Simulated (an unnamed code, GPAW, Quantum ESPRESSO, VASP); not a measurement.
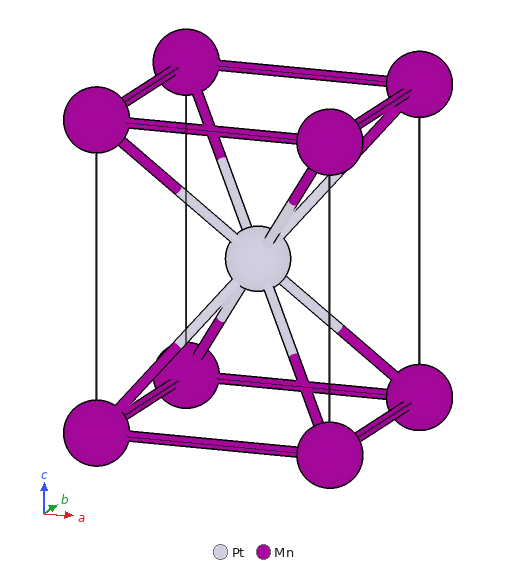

MnPt, CuAu (L1₀) type, space group P4/mmm (No. 123), a = 2.830 Å, b = 2.830 Å, c = 3.660 Å, α = 90.00°, β = 90.00°, γ = 90.00° (14.66 Å³/atom). The image is a ball-and-stick drawing of a crystal, viewed slightly off an axis. The frame is the conventional unit cell; atoms at its boundary are shown with their periodic copies. The cell is a structure as deposited in the Crystallography Open Database.

The cell was scaled uniformly, at fixed shape and fractional positions, in five programs or potential sets. Alike in all runs: functional PBE; k mesh 9 × 9 × 7 on the run's cell of 2 atoms; occupations fermi-dirac, width 0.05 eV; collinear spin, ferromagnetic start; no spin-orbit coupling.

Energies from Quantum ESPRESSO (SSSP 1.3 efficiency):

```tsv
volume (Å³/atom)	E − E(lowest point) (meV/atom)
13.777	61.33
14.070	35.06
14.363	16.70
14.656	5.23
14.949	0.00
15.243	0.49
15.536	6.28
```

What equilibrium volume and bulk modulus do these points give?

V0 = 15.07 Å³/atom, B0 = 154 GPa and B0′ = 4.1. V0 lies 2.8 % above the volume of the cell as given.

The same fit in all programs:

| program | V0 (Å³/atom) | B0 (GPa) | B0′ |
| --- | --- | --- | --- |
| Quantum ESPRESSO (SSSP 1.3 efficiency) | 15.07 | 154 | 4.1 |
| GPAW (PAW data 1.2.1) | ? | ? | ? |
| unnamed-code LAPW (all-electron) | 15.05 | 152 | 4.5 |
| VASP (PBE potentials, release 64 Pt, Mn_pv) | 15.06 | 152 | 4.4 |
| unnamed code (unnamed-code PAW soft_1) | 15.05 | 152 | 4.5 |

What does GPAW (PAW data 1.2.1) give?

V0 = 15.07 Å³/atom, B0 = 152 GPa and B0′ = 4.8. The other rows span 15.05 to 15.07 Å³/atom and 152 to 154 GPa.

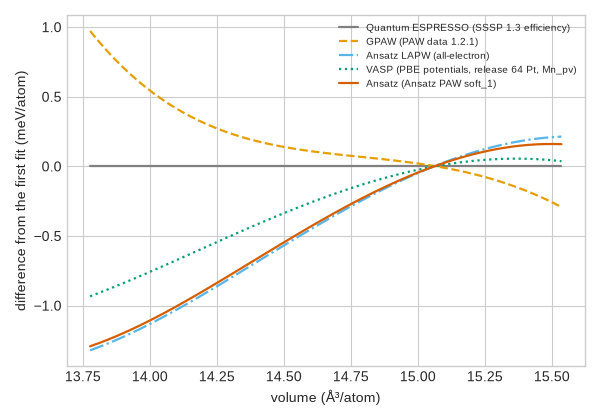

Each fitted curve, counted from its own minimum, less that of Quantum ESPRESSO (SSSP 1.3 efficiency). With one functional throughout, the spread comes from potentials, basis sets and numerical settings; B0′ is uncertain by a few tenths over so narrow a range. Each run keeps the magnetic state that it reached from a ferromagnetic start.

Caveat: the cell was scaled at fixed shape and fractional positions, which overstates the stiffness of a crystal with free parameters, most of all of layers and chains; a cell with one magnetic atom can't hold antiferromagnetic order, which such compounds often take.

Wall time of the runs with 2 atoms in the input: PBE equation of state in the unnamed code (2 runs), 35 s to 9.2 min each on 1 to 2 threads. The hosts were shared with other jobs. The unnamed code was a development build. Quantum ESPRESSO was version 7.5.
